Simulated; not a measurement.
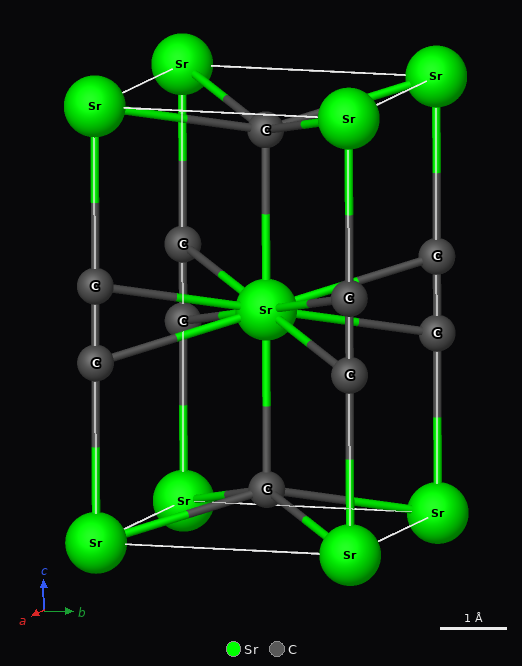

This ball-and-stick model is shown slightly off an axis. Lines trace the edges of the drawn cell (a repeat of the simulation cell).

Size of the cell: a = 4.11 Å, b = 4.11 Å, c = 6.77 Å, α = 89.43°, β = 89.43°, γ = 89.43°.

Bonds shown: C–C up to 1.76 Å, C–Sr up to 3.51 Å (cut-off distances).

Work out the formula from the picture.

Answer. SrC₂. The cell holds 2 Sr, 4 C, counting shared atoms by their share.

What does the coordination shell of Sr look like?

Answer. Ten C at about 2.8 to 3.0 Å.

Describe the bonded network.

Answer. The bonds build a three-dimensional framework.

The structure was taken from a structure as deposited in the Crystallography Open Database. The cell was then strained or its atoms displaced on purpose. It was the input of a calculation with the program.

At this level of theory the run's own cell isn't at rest (compressed, at 5 GPa and force components up to 6.6 eV/Å), so its distances can differ from those at equilibrium, the more so the softer the solid.

Cost: the run behind this (3 atoms in its input) took 31 s on one thread of Arm Neoverse V1, with a peak memory of 0.71 GiB. Command: `dft run input.yaml --threads 1 --pin off --max-ram 4096MiB --backend cpu --events-out ev --progress --plain --runs-dir out`. The host was shared, and the program was a development build.
